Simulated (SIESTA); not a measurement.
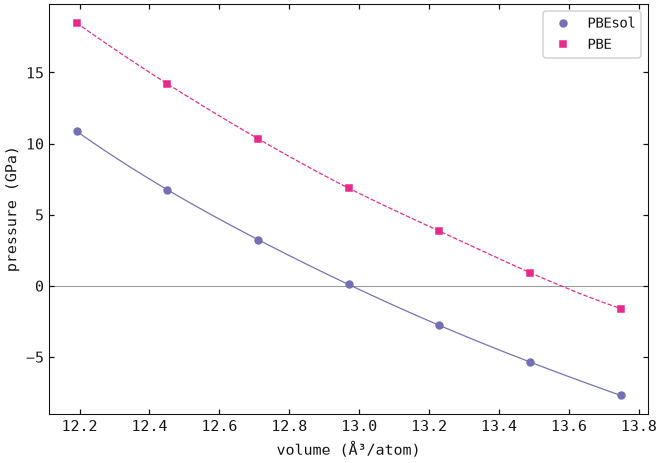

The picture above shows the pressure against volume, with one curve for each functional, for CdO (space group Fm-3m).

Calculation (SIESTA 5.4.2): DFT in numerical atomic orbitals with pseudopotentials, no spin polarisation; energies at scaled volumes of the given cell, shape and fractions fixed, counted from the fit's minimum, third-order Birch-Murnaghan fit. All runs: no spin polarisation.

- k mesh: 10×10×10
- occupations: Fermi–Dirac
- smearing width: 0.05 eV
- potentials: PseudoDojo 0.4 standard, converted to PSML, two zetas on semicore shells

Tabulate the plotted points.

PBEsol:
| volume (Å³/atom) | pressure (GPa) |
| --- | --- |
| 12.19 | 10.87 |
| 12.45 | 6.76 |
| 12.71 | 3.25 |
| 12.97 | 0.09 |
| 13.23 | −2.78 |
| 13.49 | −5.36 |
| 13.75 | −7.71 |

PBE:
| volume (Å³/atom) | pressure (GPa) |
| --- | --- |
| 12.19 | 18.49 |
| 12.45 | 14.21 |
| 12.71 | 10.35 |
| 12.97 | 6.87 |
| 13.23 | 3.85 |
| 13.49 | 0.93 |
| 13.75 | −1.60 |

Caveats: mulliken charges of long orbitals.

Wall times with 2 atoms in the input: PBEsol single point (7 runs), 28 to 34 s each; PBE single point (7 runs), 25 to 33 s each; PBEsol equation of state, 3.5 min; PBE equation of state, 3.6 min. They ran on one thread of Arm Neoverse V1. The times give a sense of scale, and aren't a controlled comparison. The hosts were shared with other jobs.
